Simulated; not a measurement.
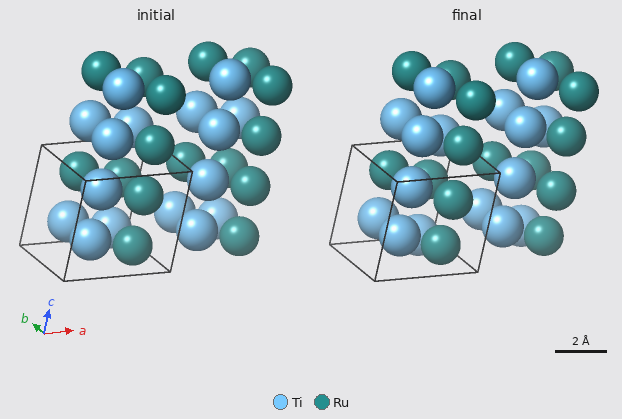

The structure of solid TiRu (set up in Amm2) before (left) and after (right) a relaxation, at one scale.

A spheres-only model of the cell of the calculation, repeated 2 × 1 × 2 with one cell outlined, seen slightly off an axis.

Case: 4 of 8 Ru sites taken by Ti, cell and atoms relaxed.

The calculation used DFT PBEsol, scalar-relativistic, plane waves, PAW. Set-up: plane-wave cutoff 420 eV; k-point mesh 8 × 6 × 6; occupations gaussian; smearing width 0.1 eV; no spin polarisation; cell and atoms relaxed; force threshold 0.015 eV/Å; at most 60 steps.

Summarise the run.

The run was cut off at its time limit before it had confirmed the relaxation, so the last structure need not be the relaxed one. The atom that moves furthest relative to the cell is a Ti atom (0.31 Å along [0 −1 −2]). Largest moves by element: Ti 0.31 Å, Ru 0.19 Å. The volume changes by −1.8 %, with a 4.420 → 4.272 Å (−3.4 %), b 5.591 → 5.716 Å (+2.3 %), c 5.591 → 5.597 Å (+0.1 %), α 120.0° → 120.7°. Near-neighbour distances that change, for instance: Ru–Ru 2.795 → 3.171 Å, Ru–Ti 2.737 → 2.467 Å, Ru–Ru 2.795 → 2.546 Å, Ti–Ti 2.795 → 3.044 Å. The space group stays Amm2 (No. 38). The energy falls by 0.556 eV per cell of the calculation in 10 accepted moves (11 points after the start). The largest force component goes from 1.3 to 0.017 eV/Å. Pressure: −6.98 GPa at the start and −0.10 GPa at the end. The line search rejected the trial step at point 7 of the run, counted from 0. The run took 13 min on 1 thread of Arm Neoverse V2, with other jobs on the host, peak memory 0.65 GiB.
